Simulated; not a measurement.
La2Fe2S2O3

```yaml
crystal:
  lattice:
    - [4.04775, 0.00000, 0.00000]
    - [0.00000, 4.04775, 0.00000]
    - [0.00000, 0.00000, 18.18444]
  atoms:
    - { symbol: La, position: [0.50000, 0.50000, 0.31820] }
    - { symbol: La, position: [0.00000, 0.00000, 0.81820] }
    - { symbol: La, position: [0.00000, 0.00000, 0.18180] }
    - { symbol: La, position: [0.50000, 0.50000, 0.68180] }
    - { symbol: Fe, position: [0.50000, 0.00000, 0.00000] }
    - { symbol: Fe, position: [0.00000, 0.50000, 0.50000] }
    - { symbol: Fe, position: [0.00000, 0.50000, 0.00000] }
    - { symbol: Fe, position: [0.50000, 0.00000, 0.50000] }
    - { symbol: S, position: [0.50000, 0.50000, 0.09508] }
    - { symbol: S, position: [0.00000, 0.00000, 0.59508] }
    - { symbol: S, position: [0.00000, 0.00000, 0.40492] }
    - { symbol: S, position: [0.50000, 0.50000, 0.90492] }
    - { symbol: O, position: [0.00000, 0.00000, 0.00000] }
    - { symbol: O, position: [0.50000, 0.50000, 0.50000] }
    - { symbol: O, position: [0.50000, 0.00000, 0.25000] }
    - { symbol: O, position: [0.00000, 0.50000, 0.75000] }
    - { symbol: O, position: [0.00000, 0.50000, 0.25000] }
    - { symbol: O, position: [0.50000, 0.00000, 0.75000] }
```

Space group I4/mmm; a structure from a database of computed crystals, not necessarily the ambient phase; not relaxed (largest force 0.5 eV/Å); computed pressure about −6 GPa in this cell; spin-polarised.

Level of theory: Kohn-Sham DFT of a periodic cell, PBEsol, built-in PAW.

In a PAW calculation such maps are meaningful between the atoms, not at the nuclei.

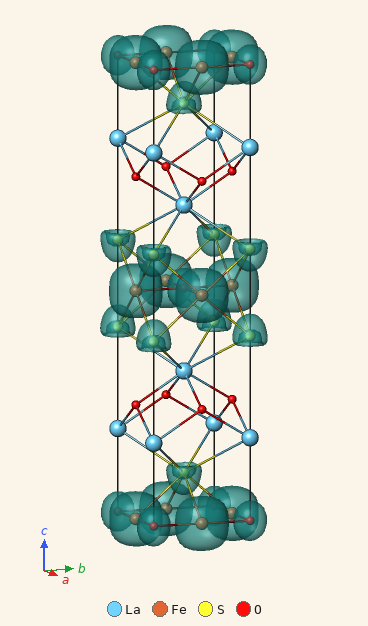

Figure 1. Isosurface of the spin density at +0.05 e/Å³ (teal), seen slightly off an axis. Sticks mark near contacts.

Q: Describe the spin distribution.

A: The spin density sits on Fe: +3.2 μB (×4) in one cell of 18 atoms, with smaller moments on S (up to +0.21 μB) and O (up to +0.29 μB): parallel moments (a ferromagnetic arrangement) in this solution. The cell of the calculation (9 atoms) carries 8.0 μB of net spin moment.

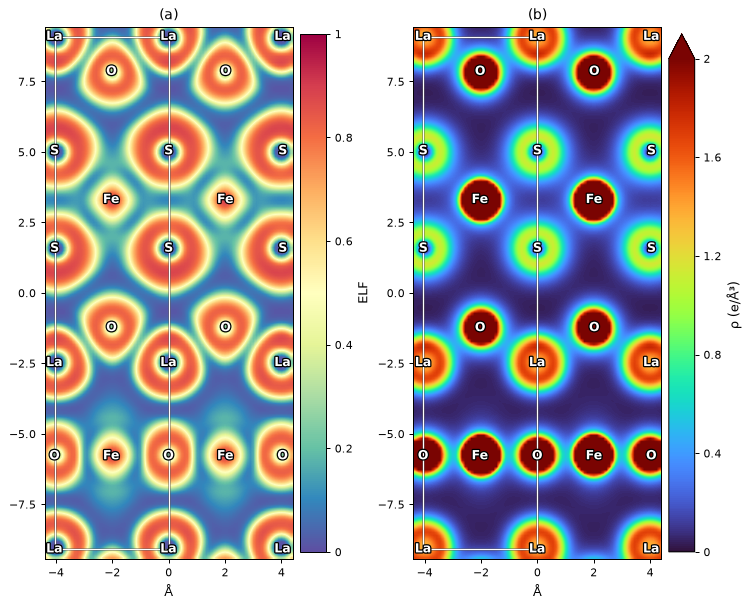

Figure 2. (a) electron localisation function; (b) valence pseudo-density on the (010) plane of the conventional cell.

Q: Describe what can be read from this map.

A: Atoms in the plane: La, Fe, S and O. Fe–O (2.02 Å): ρ is about 0.55 e/Å³ halfway; the ELF peaks at about 0.80 in the valence shell of O, 0.6 Å from its nucleus, and is about 0.15 at the midpoint: no localised pair shows between them. La–O (2.37 Å): the density is about 0.5 e/Å³ at the midpoint; the ELF is about 0.30 at the midpoint; no shared electron pair shows on this line. Fe–S (2.66 Å): the density is about 0.29 e/Å³ at the midpoint; the ELF peaks at about 0.85 in the valence shell of S, 0.8 Å from its nucleus, and is about 0.40 at the midpoint. Between the atoms the lowest density in this plane is 0.04 e/Å³. The features right at La and Fe lie inside the PAW spheres, where the map follows smoothed inner orbitals and isn't to be read closely.

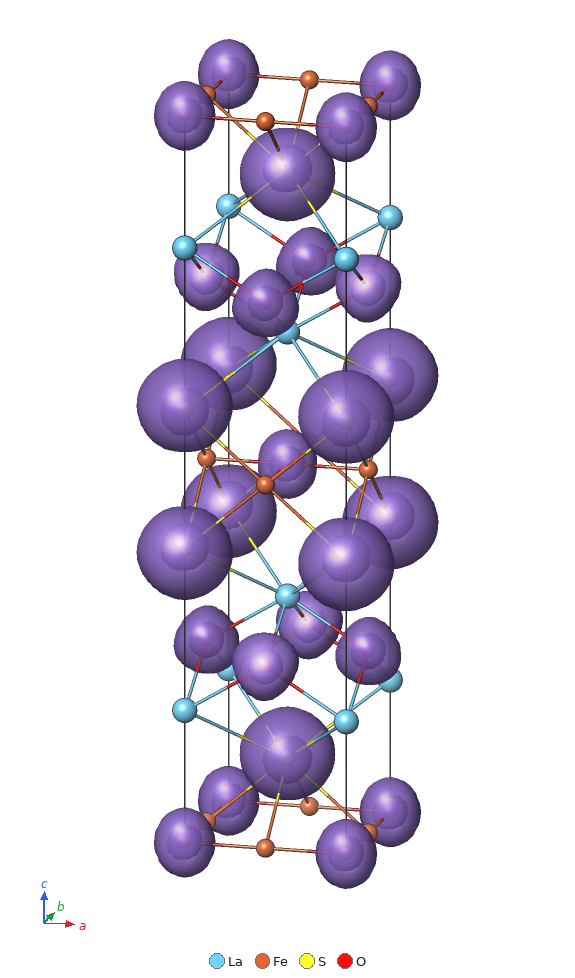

Figure 3. Isosurface of the electron localisation function at 0.75 (purple), seen slightly off an axis. Core shells and regions of very low density are left out. Sticks mark near contacts.

Q: Where are the electrons localised?

A: The surface consists of six regions wrapped around O (the valence shell of each) and four regions wrapped around S (the valence shell of each), counted in one cell of 18 atoms. Regions shared between cells count once.

Q: Does the calculation give a band gap?

A: It has no gap at the Fermi level in this calculation; for some compounds with open d or f shells that is a failure of the functional, or of the magnetic order tried, and not a property.

Time and hardware: the PBEsol single point behind this (9 atoms in its input) took 1.8 min of wall time on 4 threads of AMD EPYC (Zen 3), with a peak memory of 1.2 GiB. Command: `dft run input.yaml --threads 4 --pin off --max-ram 11264MiB --backend cpu --events-out ev --progress --plain --runs-dir out`. The host was shared, and the program was a development build.
